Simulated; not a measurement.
Structure data:

```cif
data_structure
_symmetry_space_group_name_H-M 'P 1'
_symmetry_Int_Tables_number 1
_cell_length_a 3.3181
_cell_length_b 3.3181
_cell_length_c 29.7394
_cell_angle_alpha 90.000
_cell_angle_beta 90.000
_cell_angle_gamma 120.000
_cell_volume 283.56
loop_
_atom_site_label
_atom_site_type_symbol
_atom_site_fract_x
_atom_site_fract_y
_atom_site_fract_z
_atom_site_occupancy
W1 W 0.66667 0.33333 0.50000 1
W2 W 0.33333 0.66667 0.27045 1
W3 W 0.33333 0.66667 0.72955 1
Se1 Se 0.33333 0.66667 0.55593 1
Se2 Se 0.66667 0.33333 0.32637 1
Se3 Se 0.66667 0.33333 0.78545 1
Se4 Se 0.33333 0.66667 0.44407 1
Se5 Se 0.66667 0.33333 0.21455 1
Se6 Se 0.66667 0.33333 0.67363 1
```

Question: Work out the structure from the coordinates.

Answer: Formula: WSe2. The cell has 9 atoms, namely 3 W, 6 Se. The polyhedra are WSe6 trigonal prisms; they share edges. About every W there are six Se in a trigonal prismatic arrangement at 2.54 Å. Se is coordinated by three W in a trigonal pyramidal arrangement at 2.54 Å. Some metal-metal contacts may not be counted. The contacts within bonding distance build WSe2 layers parallel to (001).

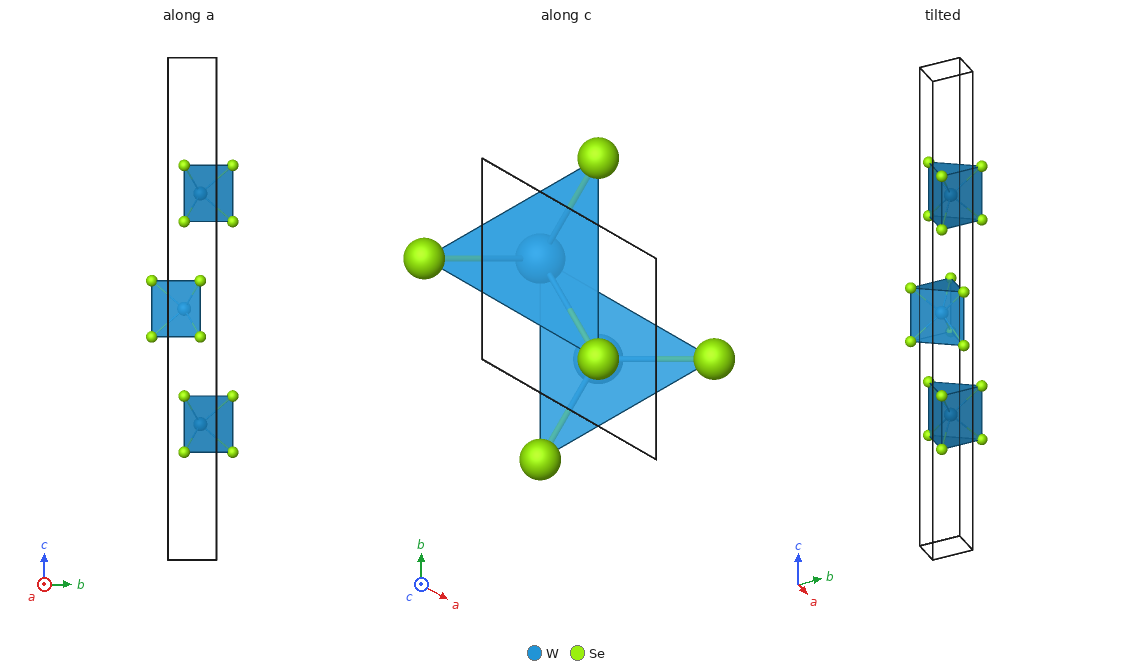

Shown here is a polyhedral view of the crystal, taken along the a axis, along the c axis and slightly off an axis. The outline marks the simulation cell. Some atoms of the next cells are drawn as well.

It derives from a structure based on an entry of the Materials Project. Earlier steps of the study may have refined or changed the cell and positions. A calculation with the program used it as input.

Timing: a run of the PBE+D3(BJ) single point behind this (9 atoms in its input) needed 13 s on one thread of Intel Xeon at 2.7 GHz, with a peak memory of 0.56 GiB. Command: `dft run input.yaml --threads 1 --pin off --max-ram 2560MiB --backend cpu --events-out ev --progress --plain --runs-dir out`. The host was shared with other jobs. The program was a development build.
